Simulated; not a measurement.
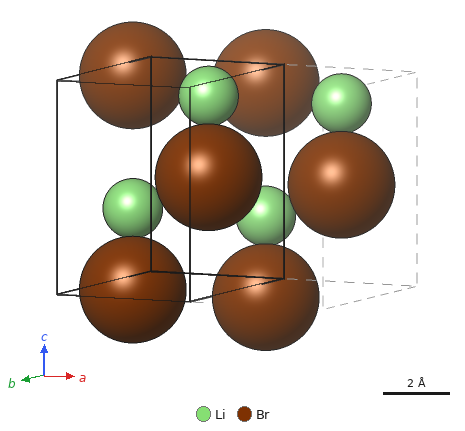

Crystal structure, space-filling style, seen from a general direction. The structure is repeated 2×1×1 times; solid lines mark one conventional unit cell. Cell: a = 4.189 Å, b = 4.189 Å, c = 6.750 Å, α = 90.00°, β = 90.00°, γ = 120.00°.

- Chemical formula LiBr.
- It takes space group P6_3mc (No. 186) on a primitive hexagonal lattice.
- This arrangement goes by the name wurtzite.
- In the cell are 2 Li, 2 Br, which makes 2 formula units.
- Li is surrounded by four Br in a tetrahedral arrangement at about 2.6 Å. Br is coordinated by four Li in a tetrahedral arrangement at about 2.6 Å.

The starting point was a structure listed in the Materials Project. It was relaxed with the program, DFT PBE, scalar-relativistic, plane waves, PAW.

The PBE cell relaxation behind this (4 atoms in its input) took 13 s (wall time) on one thread of AMD EPYC 7R43 (Zen 3). The host was shared, so the time is rough. The program was a development build.
